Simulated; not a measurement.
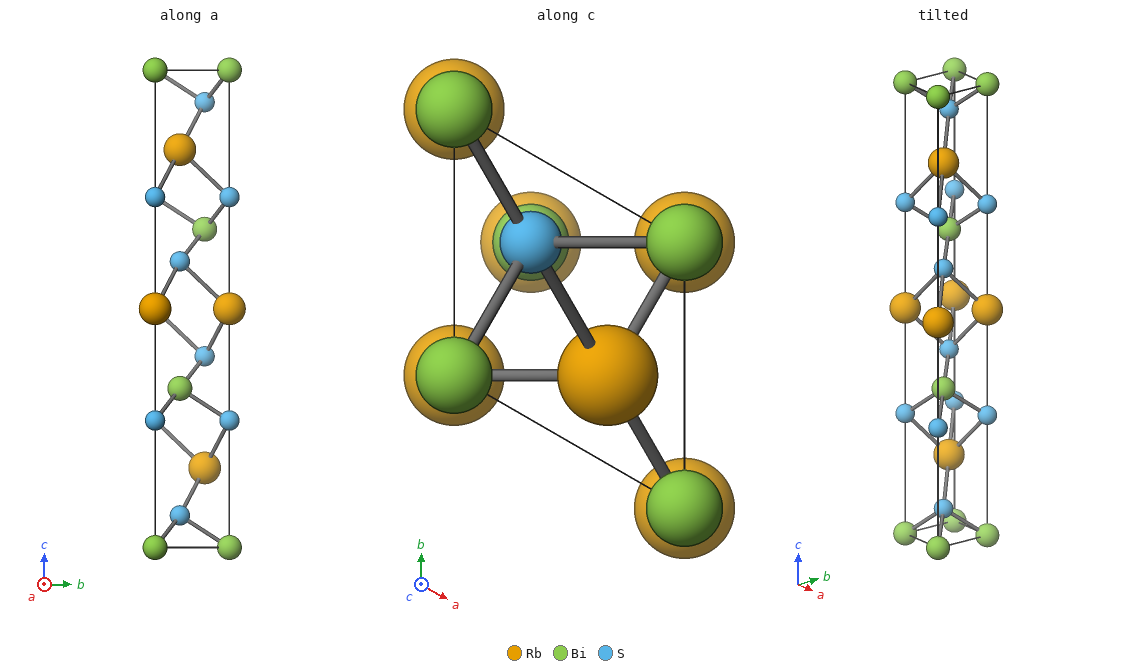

A ball-and-stick rendering, viewed along the a axis, along the c axis and slightly off an axis. The conventional unit cell is drawn as a box.

Lattice: a = 4.16 Å, b = 4.16 Å, c = 23.13 Å, α = 90.00°, β = 90.00°, γ = 120.00°.

Count the atoms and give the formula.

RbBiS$_{2}$. The cell holds 3 Rb, 3 Bi, 6 S, counting shared atoms by their share.

What kind of lattice is this?

Rhombohedral (trigonal R) lattice; the crystal system is trigonal.

State the space group and its number.

R-3m (No. 166), with Rb on 3b, Bi on 3a and S on 6c.

Name the structure type.

Α-NaFeO₂ type.

Does the bonding give isolated units, chains, sheets or a framework?

With all bonds counted the structure is a three-dimensional framework. Leaving out the bonds to Rb, what remains is BiS2 layers parallel to (001).

Starting structure: a structure listed in the Materials Project. Earlier steps of the study may have refined or changed the cell and positions. A calculation with the program used it as input.

Cost: the run behind this (4 atoms in its input) took 4.9 min (wall time) on 2 threads of Arm Neoverse N1, with a peak memory of 1.2 GiB. Command: `dft run input.yaml --threads 2 --pin off --max-ram 2211MiB --backend cpu --events-out ev --progress --plain --runs-dir out`. The host was shared, and the program was a development build.
